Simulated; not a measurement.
Run report: MoSe$_{2}$ (charge −6), geometry relaxation (part 2 of 2)

The same run, continued: MoSe$_{2}$ (P6₃/mmc, 6 atoms in the cell, total charge −6); DFT, PBE, dispersion d3bj, plane waves, PAW, no spin polarisation; cutoff 420 eV, 9×9×2 k-mesh, Gaussian smearing of 0.02 eV. The structure derives from a Materials Project entry. Some settings of this run were made unusual or wrong on purpose.

Geometry of the input (Å; fractional positions):
```
3.2279  0.0000  0.0000
-1.6140  2.7955  0.0000
0.0000  0.0000  12.5468
Mo 0.6667  0.3333  0.2500
Mo 0.3333  0.6667  0.7500
Se 0.3333  0.6667  0.3814
Se 0.6667  0.3333  0.8814
Se 0.3333  0.6667  0.1186
Se 0.6667  0.3333  0.6186
```

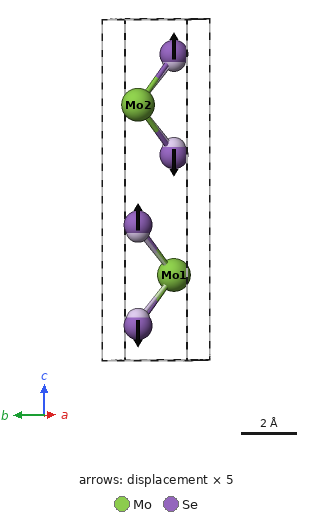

*Start (faint) and end (solid) with the displacements as black arrows, magnified 5 times (ball-and-stick view of the cell of the calculation, seen at an oblique angle).*

Over 3 geometry steps the energy falls by 1.144 eV per cell of the calculation. The largest force component goes from 2.8 to 0.00088 eV/Å. The largest moves, 0.20 Å, are those of Se3, Se4, Se5 and Se6. Mo stays in place. The cell doesn't change. Among the contacts that change: Mo1–Se3 2.488 → 2.627 Å. Among the angles that change: Se3–Mo1–Se5 83.0° → 89.6°, Mo1–Se3–Mo1 80.9° → 75.8°, Se3–Mo1–Se3 80.9° → 75.8°. The space group stays P6_3/mmc (No. 194). (Atoms are counted from 1 in the order of the input.)

```
SCF converged after 6 iterations
Free energy (F): -31701.943552 eV
Harris-Foulkes:  -31701.943552 eV  (|F-HF|=4.42e-8)
Internal energy: -31701.940865 eV  (E = F + TS)
E sigma→0 (E₀):  -31701.942209 eV
Entropy (-TS):   -0.002687 eV (-0.448 meV/atom)
Fermi energy:    16.183519 eV
--- Per-component energies (eV) ---
  E_band       = -1380.459728
  E_kinetic    = 1489.924648
  E_local      = -10297.890245  (includes V_loc(G=0)·N_el)
  E_nonlocal   = -2086.086942
  E_hartree    = 4931.813813
  E_xc         = -858.366537
  E_vxc        = -948.110027  (∫ρ·V_xc dr)
  E_paw        = -14045.892355  (= ΣΔE_a)
  E_vpaw       = 598.067201  (= ΣTr[D̂ρ^β])
  E_aug_tail   = -0.002289  (compensation charges beyond the density's cutoff)
  E_ewald      = -10832.429266
  E_disp       = -3.011692  (pairwise vdW)
  E_smearing   = -0.002687  (= −TS)
  E_closure    = 0.000000  (closes the sum)
  E_deformation_potential = -118.104959  (in the stress; not in F)
  Σ components = -31701.943552   (vs F -31701.943552, Δ=0.00e0)
--- Forces (eV/Å), atoms counted from 1 ---
  atom   1  Mo    -0.00000000    -0.00000000     0.00000000
  atom   2  Mo     0.00000000     0.00000000     0.00000000
  atom   3  Se     0.00000000    -0.00000000     0.00087906
  atom   4  Se    -0.00000000     0.00000000     0.00087906
  atom   5  Se     0.00000000    -0.00000000    -0.00087906
  atom   6  Se    -0.00000000     0.00000000    -0.00087906
  max |Σ_I F_I| component: 3.47e-18 eV/Å
--- Stress (GPa, compression-positive) ---
       -5.898809      -0.000000       0.000000
       -0.000000      -5.898809       0.000000
        0.000000       0.000000       2.694818
  P = ⅓ Tr σ = -3.0343 GPa (-30.343 kbar)
--- Band table (eV; the first three rows and the last of 24) ---
  k-point 0: bands = ["-45.4651", "-45.4651", "-33.8805", "-33.8800", "-33.8799", "-33.8794", "-33.8642", "-33.8642", "-33.8639", "-33.8639", "-33.8618", "-33.8618", "-33.8615", "-33.8615", "-33.8218", "-33.8218", "-33.8217", "-33.8217", "-33.8217", "-33.8217", "-33.8217", "-33.8217", "-19.8174", "-19.8171", "-19.4329", "-19.4329", "-19.4329", "-19.4329", "-1.8905", "-1.4005", "-0.7878", "-0.0166", "6.4145", "8.6621", "8.9097", "12.3752", "12.3752", "12.4271", "12.4863", "12.4863", "13.0067", "13.0935", "13.0935", "13.3857", "13.3857", "13.9404", "15.9350", "15.9350", "16.3184", "16.3184", "16.4582", "16.4582", "16.5214", "16.5214", "18.9098", "19.6392", "20.5152", "21.7574", "22.5174"]
  k-point 1: bands = ["-45.4651", "-45.4651", "-33.8803", "-33.8803", "-33.8795", "-33.8795", "-33.8641", "-33.8641", "-33.8641", "-33.8641", "-33.8616", "-33.8616", "-33.8616", "-33.8616", "-33.8218", "-33.8218", "-33.8218", "-33.8218", "-33.8217", "-33.8217", "-33.8217", "-33.8217", "-19.8172", "-19.8172", "-19.4329", "-19.4329", "-19.4329", "-19.4329", "-1.7112", "-1.7112", "-0.3433", "-0.3433", "7.1041", "7.1041", "10.8461", "10.8461", "12.4226", "12.4226", "12.4226", "12.4226", "13.2428", "13.2428", "13.2428", "13.2428", "13.7251", "13.7251", "16.1231", "16.1231", "16.1231", "16.1231", "16.4954", "16.4954", "16.4954", "16.4954", "19.3134", "19.3134", "20.9749", "20.9749", "23.0094"]
  k-point 2: bands = ["-45.4612", "-45.4612", "-33.8802", "-33.8797", "-33.8796", "-33.8791", "-33.8644", "-33.8643", "-33.8642", "-33.8641", "-33.8619", "-33.8618", "-33.8618", "-33.8615", "-33.8218", "-33.8218", "-33.8217", "-33.8216", "-33.8211", "-33.8211", "-33.8210", "-33.8209", "-19.8088", "-19.8086", "-19.4745", "-19.4745", "-19.4424", "-19.4424", "-1.6991", "-1.2465", "-0.6091", "0.0947", "6.6488", "8.6632", "9.1424", "11.5632", "11.8303", "12.1807", "12.4384", "12.5808", "12.6372", "12.7075", "12.7235", "12.9533", "13.0582", "13.6203", "15.6653", "15.7312", "15.8893", "16.1277", "16.3537", "16.4132", "16.4634", "16.8076", "19.7228", "20.4415", "21.4270", "21.6611", "22.5459"]
  k-point 23: bands = ["-45.4275", "-45.4275", "-33.8773", "-33.8773", "-33.8766", "-33.8766", "-33.8665", "-33.8665", "-33.8645", "-33.8645", "-33.8635", "-33.8635", "-33.8624", "-33.8624", "-33.8187", "-33.8187", "-33.8187", "-33.8187", "-33.8183", "-33.8183", "-33.8180", "-33.8180", "-19.7347", "-19.7347", "-19.6876", "-19.6876", "-19.6615", "-19.6615", "1.0302", "1.0302", "1.1013", "1.1013", "7.8563", "7.8563", "8.0404", "8.0404", "8.6551", "8.6551", "9.0135", "9.0135", "10.7869", "10.7869", "10.8439", "10.8439", "13.7229", "13.7229", "15.4783", "15.4783", "16.1892", "16.1892", "16.7065", "16.7065", "17.8386", "17.8386", "20.1036", "20.1036", "20.6711", "20.6711", "22.3381"]
--- Relaxed structure (4 steps of the walk, 4 accepted, 0 SCFs on fresh bases) ---
  F+E_penalty+E_count = -31701.94355192 eV   max|allowed force component| = 8.791e-4 eV/Å
  atoms:
    - { symbol: Mo, position: [0.6666666666666666, 0.33333333333333337, 0.25] }
    - { symbol: Mo, position: [0.33333333333333337, 0.6666666666666667, 0.75] }
    - { symbol: Se, position: [0.33333333333333337, 0.6666666666666667, 0.3975703235412271] }
    - { symbol: Se, position: [0.6666666666666666, 0.33333333333333337, 0.8975703235412271] }
    - { symbol: Se, position: [0.33333333333333337, 0.6666666666666667, 0.10242967645877292] }
    - { symbol: Se, position: [0.6666666666666666, 0.33333333333333337, 0.6024296764587729] }
```

### Trajectory as extended XYZ (Å, eV, eV/Å), 4 frames, from step=1 to step=4
```
6
Lattice="3.2279 0.0000 0.0000 -1.6140 2.7955 0.0000 0.0000 0.0000 12.5468" Properties=species:S:1:pos:R:3:forces:R:3 step=1 energy=-31700.79973
Mo    1.6140    0.9318    3.1367    0.0000   0.0000   0.0000
Mo    0.0000    1.8636    9.4101    0.0000   0.0000   0.0000
Se    0.0000    1.8636    4.7857    0.0000   0.0000   2.7847
Se    1.6140    0.9318   11.0591    0.0000   0.0000   2.7847
Se    0.0000    1.8636    1.4877    0.0000   0.0000  -2.7847
Se    1.6140    0.9318    7.7611    0.0000   0.0000  -2.7847
6
Lattice="3.2279 0.0000 0.0000 -1.6140 2.7955 0.0000 0.0000 0.0000 12.5468" Properties=species:S:1:pos:R:3:forces:R:3 step=2 energy=-31701.94203
Mo    1.6140    0.9318    3.1367    0.0000   0.0000   0.0000
Mo    0.0000    1.8636    9.4101    0.0000   0.0000   0.0000
Se    0.0000    1.8636    4.9807    0.0000   0.0000   0.0996
Se    1.6140    0.9318   11.2541    0.0000   0.0000   0.0996
Se    0.0000    1.8636    1.2927    0.0000   0.0000  -0.0996
Se    1.6140    0.9318    7.5661    0.0000   0.0000  -0.0996
6
Lattice="3.2279 0.0000 0.0000 -1.6140 2.7955 0.0000 0.0000 0.0000 12.5468" Properties=species:S:1:pos:R:3:forces:R:3 step=3 energy=-31701.94346
Mo    1.6140    0.9318    3.1367    0.0000   0.0000   0.0000
Mo    0.0000    1.8636    9.4101    0.0000   0.0000   0.0000
Se    0.0000    1.8636    4.9902    0.0000   0.0000  -0.0253
Se    1.6140    0.9318   11.2636    0.0000   0.0000  -0.0253
Se    0.0000    1.8636    1.2832    0.0000   0.0000   0.0253
Se    1.6140    0.9318    7.5566    0.0000   0.0000   0.0253
6
Lattice="3.2279 0.0000 0.0000 -1.6140 2.7955 0.0000 0.0000 0.0000 12.5468" Properties=species:S:1:pos:R:3:forces:R:3 step=4 energy=-31701.94355
Mo    1.6140    0.9318    3.1367    0.0000   0.0000   0.0000
Mo    0.0000    1.8636    9.4101    0.0000   0.0000   0.0000
Se    0.0000    1.8636    4.9882    0.0000   0.0000   0.0009
Se    1.6140    0.9318   11.2616    0.0000   0.0000   0.0009
Se    0.0000    1.8636    1.2852    0.0000   0.0000  -0.0009
Se    1.6140    0.9318    7.5586    0.0000   0.0000  -0.0009
```

### Outcome

```csv
quantity,value
outcome,converged
space group (tolerance 0.01 Å),P6₃/mmc (194)
electrons treated,98
free energy,−31701.9436 eV
Fermi energy,16.184 eV
gap on the k-point mesh,none (metallic)
pressure,−3.03 GPa
final volume,113.22 Å³
largest force (length of the vector) at the end,0.001 eV/Å
final cell,"a = 3.228 Å, b = 3.228 Å, c = 12.547 Å, α = 90.00°, β = 90.00°, γ = 120.00°"
wall time,55 s
peak memory,0.52 GiB
```

### Diagnosis

This input holds a deliberate fault: a charge that the system can't hold (`total_charge`). So large a charge makes the cell unphysical, and its energy depends on the uniform background. The program still converged; that alone doesn't make its numbers results for the intended system. Warnings of the run: the SCF threshold is looser than advised for the printed stress.

Hardware used: one thread of Intel Xeon Platinum 8259CL (Skylake/Cascade Lake). The host was shared, and the program was a development build.
